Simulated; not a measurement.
# MnBr2: what the electrons do

Space group P-3m1; spin-polarised. Net moment 5.0 μB in the 3-atom cell of the calculation; other magnetic orders weren't tried.

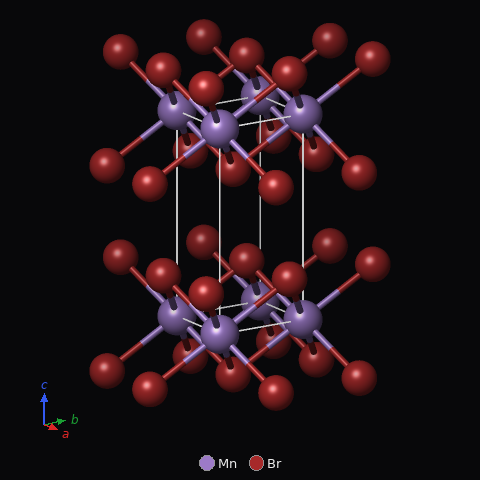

The conventional cell.

```yaml
crystal:
  lattice:
    - [3.82000, 0.00000, 0.00000]
    - [-1.91000, 3.30822, 0.00000]
    - [0.00000, 0.00000, 6.19000]
  atoms:
    - { symbol: Mn, position: [0.00000, 0.00000, 0.00000] }
    - { symbol: Br, position: [0.33333, 0.66667, 0.25000] }
    - { symbol: Br, position: [0.66667, 0.33333, 0.75000] }
```

These are results of an electronic-structure code, DFT PBE, scalar-relativistic, plane waves, PAW, not measurements.

Core electrons are frozen (PAW), so the maps are meaningful between the atoms, not at the nuclei.

### 1. Bonding charge

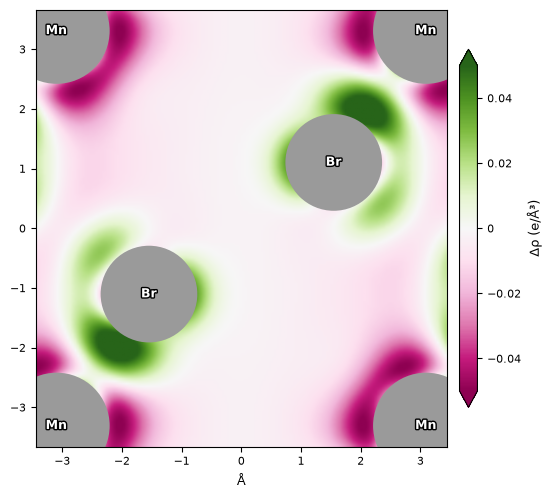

Density of the crystal less the sum of free-atom densities: a map on the (110) plane of the conventional cell, with grey discs over the atomic cores. Cores are masked to 0.9 Å (Mn) and 0.8 Å (Br).

> Read the map: where is density gained and where lost?

Br–Mn (2.69 Å): Δρ is +0.04 e/Å³ at the midpoint.
Over the whole cell, outside the masked cores, the largest gain, 0.07 e/Å³, lies 1.1 Å from a bromine nucleus and 1.6 Å from a manganese one, and the largest loss, 0.05 e/Å³, lies 1.1 Å from a manganese nucleus.
In all about 0.16 e an atom is rearranged against the free atoms.
Bader charges: Mn +1.22 and Br −0.61 e.

### 2. States by energy

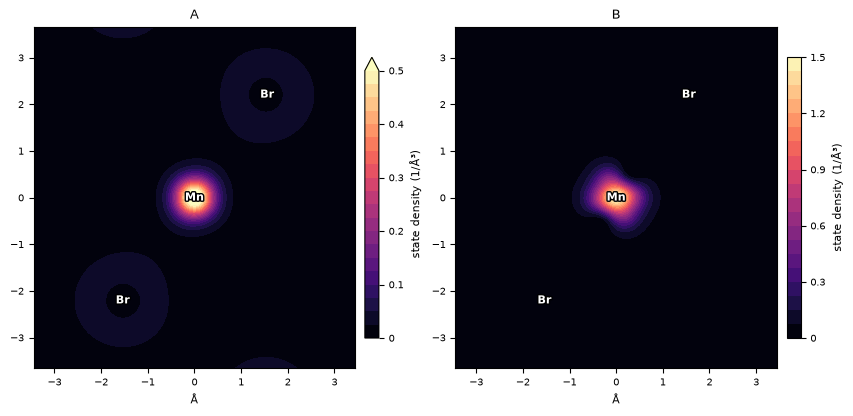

MnBr2: densities of the states in two energy windows, on the (110) plane of the conventional cell.

> The windows, about the valence-band maximum, are −5.2 to 0.0 eV and +1.4 to +2.0 eV. Which panel shows which?

Panel A: −5.2 to 0.0 eV, the whole upper valence band, mainly Br 4p (65 %) and Mn 3d (30 %).
Panel B: +1.4 to +2.0 eV, the bottom of the conduction band, mainly Mn 3d (over 95 %).
The characters are Löwdin shares on a minimal set of atomic orbitals.

### 3. Change of volume

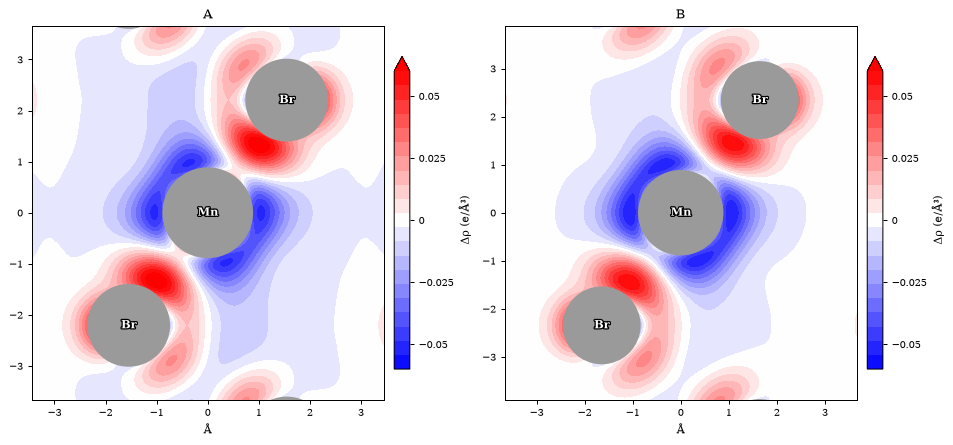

MnBr2: deformation density on the (110) plane of the conventional cell at two volumes, with the same fractional coordinates and one colour scale. Grey discs cover the cores.

> Which panel is the larger cell, by how much, and what changes?

B is the larger cell: B has 120 % of the volume of A. From A to B, Br–Mn goes from 2.69 to 2.86 Å, and Δρ at its midpoint from +0.04 to +0.03 e/Å³. The pressure is 1.2 GPa in A and −4.5 GPa in B. Bader charges in A: Mn +1.22 and Br −0.61 e; in B: Mn +1.24 and Br −0.62 e. The rearranged charge is 0.16 e an atom in A and 0.18 e in B. The net moment is 5.00 μB a cell in A and 5.00 μB in B. The scaled cell isn't relaxed: forces reach 1.0 eV/Å.

### 4. Another level of theory

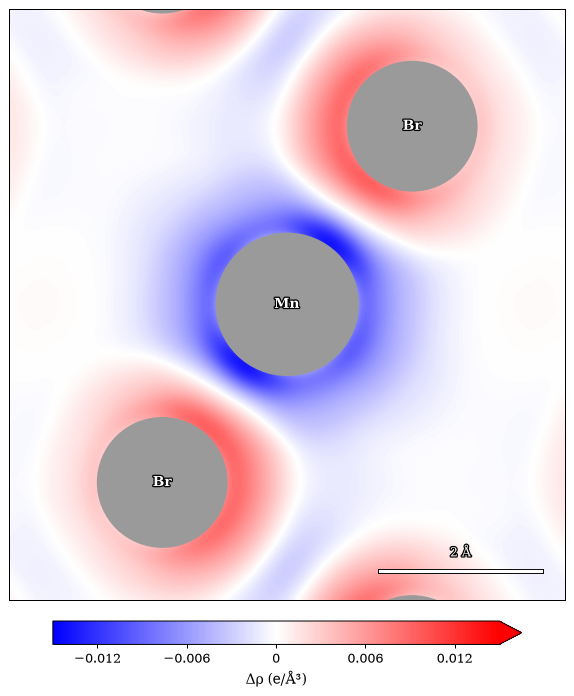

MnBr2: difference of two self-consistent densities at the same geometry, ρ(r2SCAN) − ρ(PBE), on the (110) plane of the conventional cell. Grey discs cover the cores, where the PAW densities can't be compared. Cores are masked to 0.9 Å (Mn) and 0.8 Å (Br).

Both runs: unnamed code, scalar-relativistic, plane waves and PAW, same cutoff, k-points and PAW files (made with PBE).

> How does the change of level move the electrons?

Against PBE, and outside the masked cores, the largest gain lies at the edge of the masked core of Br, and the largest loss lies at the edge of the masked core of Mn.
- Bader charges are Mn +1.22 and Br −0.61 e with PBE and Mn +1.32 and Br −0.66 e with r2SCAN.
- At this volume the pressure is 1 GPa with PBE and 1 GPa with r2SCAN.
- The gap on the mesh is 1.43 eV with PBE and 2.52 eV with r2SCAN.
- The integrated |spin density| goes from 5.0 to 5.0 μB in the cell of the calculation.

### 5. Doping

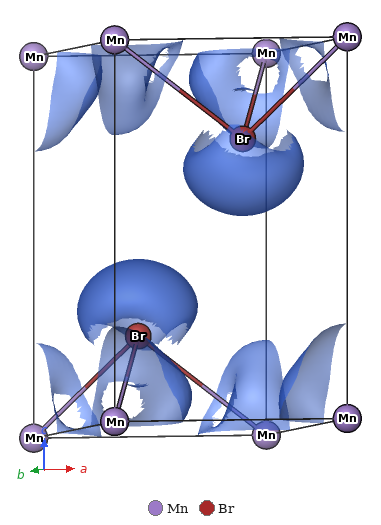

*Where the extra electron sits when 0.1 electron is added to the 3-atom cell of the calculation (uniform compensating background, atoms fixed); the change of density for each carrier, counted positive where the carrier is: blue surfaces at +0.02, none at −0.02 1/Å³, in the conventional cell seen at an oblique angle (the regions close to the nuclei are left out). Cores are masked to 0.9 Å (Mn) and 0.8 Å (Br).*

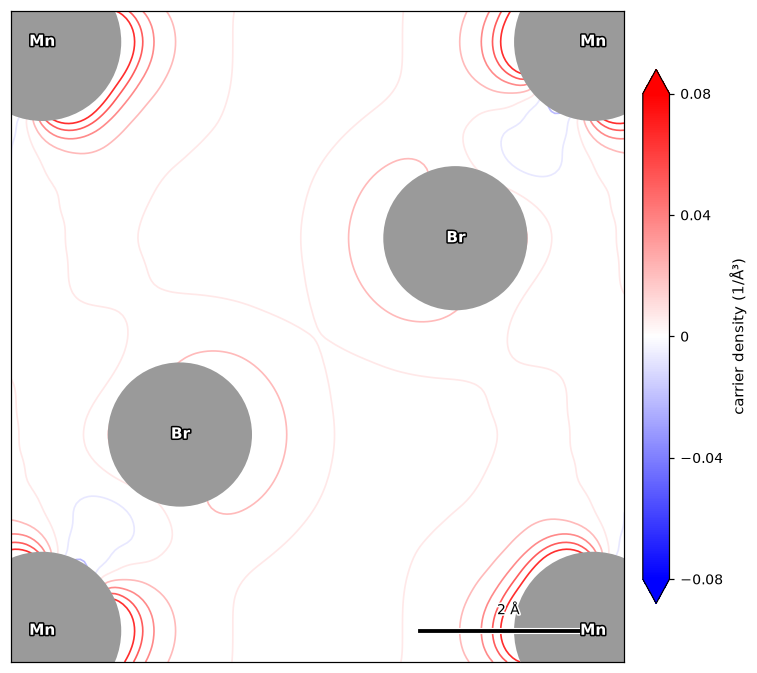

Second picture: a map on the (110) plane of the conventional cell, with grey discs over the atomic cores.

> On which atoms does the carrier sit?

Summed over atomic cells sized by the Bader volumes, the added electron divides as Br about 65 % and Mn about 35 %; the most favoured element is Mn, which fills 15 % of the volume.
- Over the whole cell, outside the cores, it is densest at the edge of the masked core of Mn.
- The counter-flow of charge adds up to under 0.1 e for each carrier.
- These are shares of the net change, screening included; the states that take the carrier can be more concentrated.
- The cell's moment goes from 5.00 to 4.90 μB.

### 6. Putting it together

Charge passes from Mn (Pauling electronegativity 1.55) to Br (2.96), the direction that the scale predicts; the Bader charges fall short of whole formal charges, as they usually do. The electron favours Mn (35 % of it on 15 % of the volume), in line with the bottom of the conduction band, which is mainly Mn 3d. A carrier enters the states at the band edge, and screening then spreads part of it over the cell. The two pressures give a mean stiffness −ΔP/Δln V of about 31 GPa over this range, with the atoms held at their fractional positions.

Time and hardware: 5 timed runs behind this (inputs of 3 atoms) took 14 to 62 s of wall time each (median 37 s), on 2 threads of Arm Neoverse N1. Launch command: `dft run input.yaml --threads 2 --pin off --max-ram 4096MiB --backend cpu --events-out ev --progress --plain --runs-dir out`. The hosts were shared, and the program was a development build.
